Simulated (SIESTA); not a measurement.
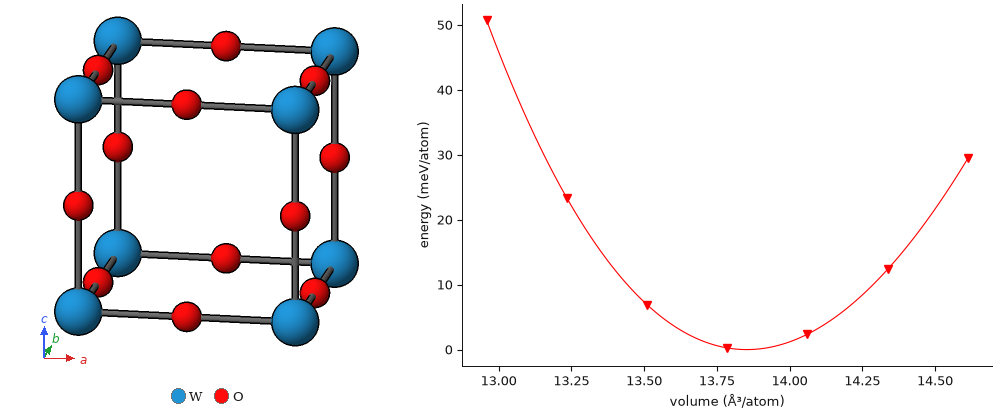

Plotted: energy against volume for WO₃, space group Pm-3m (No. 221). The conventional cell is drawn beside the plot.

Starting cell:
```
CELL_PARAMETERS angstrom
3.80620 0.00000 0.00000
0.00000 3.80620 0.00000
0.00000 0.00000 3.80620
ATOMIC_POSITIONS crystal
W 0.00000 0.00000 0.00000
O 0.50000 0.00000 0.00000
O 0.00000 0.50000 0.00000
O 0.00000 0.00000 0.50000
```

Method: DFT in numerical atomic orbitals with pseudopotentials, no spin polarisation; energies at scaled volumes of the given cell, shape and fractions fixed, counted from the fit's minimum, third-order Birch-Murnaghan fit (SIESTA 5.4.2). Level: LDA.

- k mesh: 7×7×7
- occupations: Fermi–Dirac
- smearing width: 0.05 eV
- potentials: PseudoDojo 0.4 standard, converted to PSML, two zetas on semicore shells
- program settings: basis DZP, mesh cutoff 800 Ry

From this curve and the settings, what does the calculation give for the pressure at the same points?

The pressure falls from 19.34 GPa at volume 12.96 Å³/atom to −11.79 GPa at 14.61 Å³/atom, and changes sign near 13.85 Å³/atom.

| volume (Å³/atom) | pressure (GPa) |
| --- | --- |
| 12.96 | 19.34 |
| 13.23 | 12.59 |
| 13.51 | 6.62 |
| 13.79 | 1.21 |
| 14.06 | −3.58 |
| 14.34 | −7.95 |
| 14.61 | −11.79 |

Limits of the calculation: mulliken charges of long orbitals; short basis over semicore shells.

Time and hardware: a run of the LDA equation of state behind this (4 atoms in its input) took 4.4 min of wall time on one thread of Intel Xeon 6975P-C (Granite Rapids). The host was shared with other jobs.
